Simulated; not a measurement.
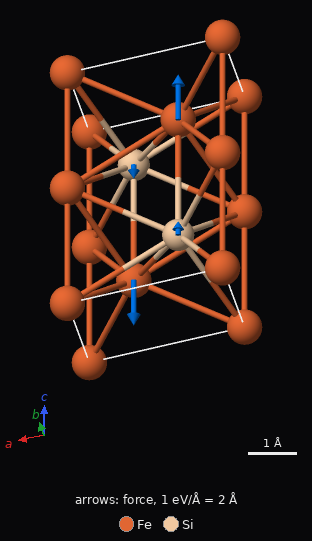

Starting geometry of crystalline Fe₂Si (set up in P-3m1) (coarse preliminary run) with the computed forces as blue arrows. The picture is a ball-and-stick view of the cell of the calculation, seen from a free direction.

Theory: DFT PBE, scalar-relativistic, plane waves, PAW. Settings: plane-wave cutoff 420 eV; k-point mesh 6 × 6 × 4; occupations gaussian; smearing width 0.1 eV; collinear spin; cell and atoms relaxed; force threshold 0.05 eV/Å; at most 80 steps.

### Is this structure relaxed? If not, where do the atoms go?

It isn't relaxed: the largest force vector, on Fe atoms, is 0.50 eV/Å. The atoms end up moving mostly along the starting forces (cosine between the two patterns 0.89). After 6 accepted moves (7 points after the start) the energy has fallen by 0.715 eV per cell of the calculation. Largest force component: 0.5 eV/Å at the start, 0.0049 eV/Å at the end. The pressure goes from −11.71 to 0.01 GPa. The SCF was repeated once at an unchanged geometry on a basis and grid sized afresh for the cell, which shifted the energy by 3.4 meV per cell of the calculation at most. The largest moves relative to the cell, 0.20 Å, are those of Fe atoms. Largest moves by element: Fe 0.20 Å, Si 0.19 Å. Cell: a = b 4.052 → 3.926 Å (−3.1 %), c 5.085 → 4.833 Å (−5.0 %). Volume −10.8 %. Some distances before and after: Si–Si 3.237 → 2.859 Å, Fe–Fe 2.593 → 2.424 Å, Fe–Si 2.593 → 2.428 Å, Fe–Si 2.542 → 2.405 Å. The space group stays P-3m1 (No. 164). Cost: 4 min on 1 thread of Intel(R) Xeon(R) Processor @ 2.50GHz (Skylake/Cascade Lake), on a shared host, peak memory 0.52 GiB.
